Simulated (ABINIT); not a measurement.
**Optical-spectrum calculation, with input and output: In (part 2 of 2)**

In (P6₃/mmc, 2 atoms in the cell); Kohn-Sham DFT of a periodic cell, LDA, PseudoDojo NC SR LDA v0.4.1 standard, no spin polarisation (ABINIT 10.8.3); cutoff 952.4 eV, 16×16×8 k-mesh, fermi-dirac of 0.136 eV. The structure derives from a Materials Project entry. Some settings of this run were made unusual or wrong on purpose.

Geometry of the input (Å; fractional positions):
```
3.3355  0.0000  0.0000
-1.6677  2.8886  0.0000
0.0000  0.0000  5.5091
In 0.6667  0.3333  0.7500
In 0.3333  0.6667  0.2500
```

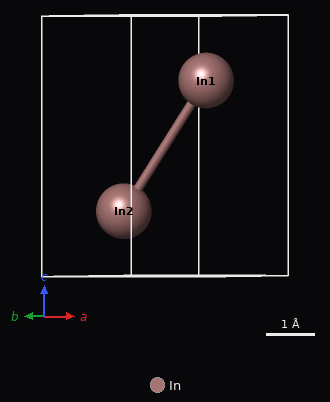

Figure 1. The structure as given in the input (ball-and-stick view of the cell of the calculation, seen at an oblique angle; atoms are numbered from 1 in the order of the input). An atom can appear more than once, as a periodic image.

### The program's output, continued
```
--- !ResultsGS
iteration_state: {dtset: 1, }
comment   : Summary of ground state results
lattice_vectors:
- [  6.3031527,   0.0000000,   0.0000000, ]
- [ -3.1515764,   5.4586904,   0.0000000, ]
- [  0.0000000,   0.0000000,  10.4107713, ]
lattice_lengths: [   6.30315,    6.30315,   10.41077, ]
lattice_angles: [ 90.000,  90.000, 120.000, ] # degrees, (23, 13, 12)
lattice_volume:   3.5820298E+02
convergence: {deltae: -5.684E-13, res2:  3.299E-15, residm:  4.201E-05, diffor: null, }
etotal    :  -1.32496842E+02
entropy   :   0.00000000E+00
fermie    :   2.25070845E-01
cartesian_stress_tensor: # hartree/bohr^3
- [  9.16504335E-05,   0.00000000E+00,   0.00000000E+00, ]
- [  0.00000000E+00,   9.16504332E-05,   0.00000000E+00, ]
- [  0.00000000E+00,   0.00000000E+00,   1.04483429E-04, ]
pressure_GPa:  -2.8223E+00
xred      :
- [  6.6667E-01,   3.3333E-01,   7.5000E-01, In]
- [  3.3333E-01,   6.6667E-01,   2.5000E-01, In]
cartesian_forces: # hartree/bohr
- [ -4.27190223E-29,  -2.46638390E-29,  -5.05156875E-31, ]
- [  4.27190223E-29,   2.46638390E-29,   5.05156875E-31, ]
force_length_stats: {min:   4.93302646E-29, max:   4.93302646E-29, mean:   4.93302646E-29, }
...

 Integrated electronic density in atomic spheres:
 ------------------------------------------------
 Atom  Sphere_radius  Integrated_density
    1        2.00000          9.91581956
    2        2.00000          9.91581956
================================================================================

 ----iterations are completed or convergence reached----

 Mean square residual over all n,k,spin=   71.150E-09; max=  42.010E-06
 reduced coordinates (array xred) for    2 atoms
       0.666666666667      0.333333333333      0.750000000000
       0.333333333333      0.666666666667      0.250000000000
 rms dE/dt=  1.5549E-28; max dE/dt=  2.6926E-28; dE/dt below (all hartree)
    1       0.000000000000      0.000000000000      0.000000000000
    2      -0.000000000000      0.000000000000     -0.000000000000

 cartesian coordinates (angstrom) at end:
    1      1.66774238985877     0.96287151774048     4.13185718718853
    2      0.00000000000000     1.92574303548096     1.37728572906284

 cartesian forces (hartree/bohr) at end:
    1     -0.00000000000000    -0.00000000000000    -0.00000000000000
    2      0.00000000000000     0.00000000000000     0.00000000000000
 frms,max,avg= 2.8480842E-29 4.2719022E-29   0.000E+00  0.000E+00  0.000E+00 h/b

 cartesian forces (eV/Angstrom) at end:
    1     -0.00000000000000    -0.00000000000000    -0.00000000000000
    2      0.00000000000000     0.00000000000000     0.00000000000000
 frms,max,avg= 1.4645438E-27 2.1967005E-27   0.000E+00  0.000E+00  0.000E+00 e/A
 length scales=  1.000000000000  1.000000000000  1.000000000000 bohr
              =  0.529177210544  0.529177210544  0.529177210544 angstroms
 Fermi (or HOMO) energy (hartree) =   0.22507   Average Vxc (hartree)=  -0.39714
 Eigenvalues (hartree) for nkpt= 120  k points:
 kpt#   1, nband= 17, wtk=  0.00098, kpt=  0.0000  0.0000  0.0625 (reduced coord)
  -0.31091   -0.30892   -0.30769   -0.30769   -0.30668   -0.30668   -0.30402   -0.30402
  -0.29754   -0.29754   -0.12223    0.04837    0.11562    0.53060    0.53060    0.58707
   0.59615
      occupation numbers for kpt#   1
   2.00000    2.00000    2.00000    2.00000    2.00000    2.00000    2.00000    2.00000
   2.00000    2.00000    2.00000    2.00000    2.00000    0.00000    0.00000    0.00000
   0.00000
 prteigrs : prtvol=0 or 1, do not print more k-points.

--- !EnergyTerms
iteration_state     : {dtset: 1, }
comment             : Components of total free energy in Hartree
kinetic             :  8.32619306956098E+01
hartree             :  2.76213218140316E+01
xc                  : -3.94207063895320E+01
Ewald energy        : -8.65905105065267E+01
psp_core            :  3.66443975740212E+00
local_psp           : -9.15519489878037E+01
non_local_psp       : -2.94792487490203E+01
internal            : -1.32494722365839E+02
'-kT*entropy'       : -2.11972682532281E-03
total_energy        : -1.32496842092665E+02
total_energy_eV     : -3.60542274655625E+03
band_energy         : -5.58248442829876E+00
...

 Cartesian components of stress tensor (hartree/bohr^3)
  sigma(1 1)=  9.16504335E-05  sigma(3 2)=  0.00000000E+00
  sigma(2 2)=  9.16504332E-05  sigma(3 1)=  0.00000000E+00
  sigma(3 3)=  1.04483429E-04  sigma(2 1)=  0.00000000E+00

-Cartesian components of stress tensor (GPa)         [Pressure= -2.8223E+00 GPa]
- sigma(1 1)=  2.69644885E+00  sigma(3 2)=  0.00000000E+00
- sigma(2 2)=  2.69644884E+00  sigma(3 1)=  0.00000000E+00
- sigma(3 3)=  3.07400862E+00  sigma(2 1)=  0.00000000E+00

================================================================================
== DATASET  2 ==================================================================

--- !DatasetInfo
iteration_state: {dtset: 2, }
dimensions: {natom: 2, nkpt: 120, mband: 23, nsppol: 1, nspinor: 1, nspden: 1, mpw: 3610, }
cutoff_energies: {ecut:  35.0, pawecutdg:  -1.0, }
electrons: {nelect:   2.60000000E+01, charge:   0.00000000E+00, occopt:   3.00000000E+00, tsmear:   4.99790782E-03, }
meta: {optdriver: 0, ionmov: 0, optcell: 0, iscf: -3, paral_kgb: 0, }
...

 mkfilename : getden/=0, take file _DEN from output of DATASET   1.

 Exchange-correlation functional for the present dataset will be:
  LDA: Perdew-Wang 92 LSD fit to Ceperley-Alder data - ixc=7
  J.P.Perdew and Y.Wang, PRB 45, 13244 (1992)

 Real(R)+Recip(G) space primitive vectors, cartesian coordinates (Bohr,Bohr^-1):
 R(1)=  6.3031527  0.0000000  0.0000000  G(1)=  0.1586508  0.0915971  0.0000000
 R(2)= -3.1515764  5.4586904  0.0000000  G(2)=  0.0000000  0.1831941  0.0000000
 R(3)=  0.0000000  0.0000000 10.4107713  G(3)=  0.0000000  0.0000000  0.0960544
 Unit cell volume ucvol=  3.5820298E+02 bohr^3
 Angles (23,13,12)=  9.00000000E+01  9.00000000E+01  1.20000000E+02 degrees

 getcut: wavevector=  0.0000  0.0000  0.0000  ngfft=  36  36  60
         ecut(hartree)=     35.000   => boxcut(ratio)=   2.14460
--------------------------------------------------------------------------------

================================================================================

--- !BeginCycle
iteration_state: {dtset: 2, }
solver: {iscf: -3, nstep: 120, nline: 4, wfoptalg: 0, }
tolerances: {tolwfr: 1.00E-12, }
...

     iter   Etot(hartree)      deltaE(h)  residm     vres2
 Non-SCF case, kpt    1 (  0.00000  0.00000  0.06250), residuals and eigenvalues=
  2.19E-13  3.98E-13  5.03E-13  3.30E-13  5.54E-13  8.20E-13  3.22E-13  3.47E-13
  2.86E-13  1.80E-13  5.75E-13  9.22E-13  9.38E-13  6.91E-13  5.23E-13  3.12E-13
  8.84E-13  7.94E-13  9.37E-13  5.98E-13  1.31E-06  2.22E-07  7.15E-05
 -3.1091E-01 -3.0892E-01 -3.0769E-01 -3.0769E-01 -3.0668E-01 -3.0668E-01
 -3.0402E-01 -3.0402E-01 -2.9754E-01 -2.9754E-01 -1.2223E-01  4.8365E-02
  1.1562E-01  5.3060E-01  5.3060E-01  5.8701E-01  5.9615E-01  5.9615E-01
  6.3686E-01  6.4998E-01  7.3264E-01  7.4615E-01  7.4644E-01
 prteigrs : prtvol=0 or 1, do not print more k-points.

--- !ResultsGS
iteration_state: {dtset: 2, }
comment   : Summary of ground state results
lattice_vectors:
- [  6.3031527,   0.0000000,   0.0000000, ]
- [ -3.1515764,   5.4586904,   0.0000000, ]
- [  0.0000000,   0.0000000,  10.4107713, ]
lattice_lengths: [   6.30315,    6.30315,   10.41077, ]
lattice_angles: [ 90.000,  90.000, 120.000, ] # degrees, (23, 13, 12)
lattice_volume:   3.5820298E+02
convergence: {deltae:  0.000E+00, res2:  0.000E+00, residm:  9.996E-13, diffor:  0.000E+00, }
etotal    :  -1.32496842E+02
entropy   :   0.00000000E+00
fermie    :   2.25070844E-01
cartesian_stress_tensor: null
pressure_GPa: null
xred      :
- [  6.6667E-01,   3.3333E-01,   7.5000E-01, In]
- [  3.3333E-01,   6.6667E-01,   2.5000E-01, In]
cartesian_forces: null
force_length_stats: {min: null, max: null, mean: null, }
...

 Integrated electronic density in atomic spheres:
 ------------------------------------------------
 Atom  Sphere_radius  Integrated_density
    1        2.00000          9.91581954
    2        2.00000          9.91581954
================================================================================

 ----iterations are completed or convergence reached----

 Mean square residual over all n,k,spin=   53.731E-14; max=  99.960E-14
 reduced coordinates (array xred) for    2 atoms
       0.666666666667      0.333333333333      0.750000000000
       0.333333333333      0.666666666667      0.250000000000

 cartesian coordinates (angstrom) at end:
    1      1.66774238985877     0.96287151774048     4.13185718718853
    2      0.00000000000000     1.92574303548096     1.37728572906284
 length scales=  1.000000000000  1.000000000000  1.000000000000 bohr
              =  0.529177210544  0.529177210544  0.529177210544 angstroms
 Eigenvalues (hartree) for nkpt= 120  k points:
 kpt#   1, nband= 23, wtk=  0.00098, kpt=  0.0000  0.0000  0.0625 (reduced coord)
  -0.31091   -0.30892   -0.30769   -0.30769   -0.30668   -0.30668   -0.30402   -0.30402
  -0.29754   -0.29754   -0.12223    0.04837    0.11562    0.53060    0.53060    0.58701
   0.59615    0.59615    0.63686    0.64998    0.73264    0.74615    0.74644
      occupation numbers for kpt#   1
   2.00000    2.00000    2.00000    2.00000    2.00000    2.00000    2.00000    2.00000
   2.00000    2.00000    2.00000    2.00000    2.00000    0.00000    0.00000    0.00000
   0.00000    0.00000    0.00000    0.00000    0.00000    0.00000    0.00000
 prteigrs : prtvol=0 or 1, do not print more k-points.

--- !EnergyTerms
iteration_state     : {dtset: 2, }
comment             : Components of total free energy in Hartree
kinetic             :  8.32619301217302E+01
hartree             :  2.76213218140316E+01
xc                  : -3.94207063895320E+01
Ewald energy        : -8.65905105065267E+01
psp_core            :  3.66443975740212E+00
local_psp           : -9.15519489878037E+01
non_local_psp       : -2.94792480619446E+01
internal            : -1.32494722252643E+02
'-kT*entropy'       : -2.11972682540207E-03
total_energy        : -1.32496841979469E+02
...

--- !EnergyTermsDC
iteration_state     : {dtset: 2, }
comment             : '"Double-counting" decomposition of free energy'
band_energy         : -5.58248443787339E+00
Ewald energy        : -8.65905105065267E+01
psp_core            :  3.66443975740212E+00
xc_dc               : -4.39861671788405E+01
internal            : -1.32494722365838E+02
'-kT*entropy'       : -2.11972682540207E-03
total_energy_dc     : -1.32496842092664E+02
...

================================================================================
== DATASET  3 ==================================================================

--- !DatasetInfo
iteration_state: {dtset: 3, }
dimensions: {natom: 2, nkpt: 120, mband: 69, nsppol: 1, nspinor: 1, nspden: 1, mpw: 3610, }
cutoff_energies: {ecut:  35.0, pawecutdg:  -1.0, }
electrons: {nelect:   2.60000000E+01, charge:   0.00000000E+00, occopt:   3.00000000E+00, tsmear:   4.99790782E-03, }
meta: {optdriver: 8, wfk_task: 7, }
...

 mkfilename : getwfk/=0, take file _WFK from output of DATASET   2.

 Exchange-correlation functional for the present dataset will be:
  LDA: Perdew-Wang 92 LSD fit to Ceperley-Alder data - ixc=7
  J.P.Perdew and Y.Wang, PRB 45, 13244 (1992)

--------------------------------------------------------------------------------

 Computation of velocity matrix elements (DDK)

 Parameters extracted from the Abinit header:
    ecut:     35.0
    nkpt:    2048
    mband:   23
    nsppol:  1
    nspinor: 1
    useylm:  0
    inclvkb: 2
    bmin: 1, bmax: 23
    Computing diagonal and off-diagonal matrix elements
    Between band index bmin: 1, bmax: 23

== END DATASET(S) ==============================================================
================================================================================

 -outvars: echo values of variables after computation  --------
            acell      1.0000000000E+00  1.0000000000E+00  1.0000000000E+00 Bohr
           etotal1    -1.3249684209E+02
           etotal2    -1.3249684209E+02
           etotal3     0.0000000000E+00
            fcart1    -4.2719022339E-29 -2.4663839047E-29 -5.0515687549E-31
                       4.2719022339E-29  2.4663839047E-29  5.0515687549E-31
            fcart3     0.0000000000E+00  0.0000000000E+00  0.0000000000E+00
                       0.0000000000E+00  0.0000000000E+00  0.0000000000E+00
            rprim      6.3031527308E+00  0.0000000000E+00  0.0000000000E+00
                      -3.1515763654E+00  5.4586903889E+00  0.0000000000E+00
                       0.0000000000E+00  0.0000000000E+00  1.0410771300E+01
           strten1     9.1650433534E-05  9.1650433179E-05  1.0448342935E-04
                       0.0000000000E+00  0.0000000000E+00  0.0000000000E+00
           strten3     0.0000000000E+00  0.0000000000E+00  0.0000000000E+00
                       0.0000000000E+00  0.0000000000E+00  0.0000000000E+00
           xangst      1.6677423899E+00  9.6287151774E-01  4.1318571872E+00
                       2.8010565956E-16  1.9257430355E+00  1.3772857291E+00
             xred      6.6666666667E-01  3.3333333333E-01  7.5000000000E-01
                       3.3333333333E-01  6.6666666667E-01  2.5000000000E-01
 Calculation completed.
```
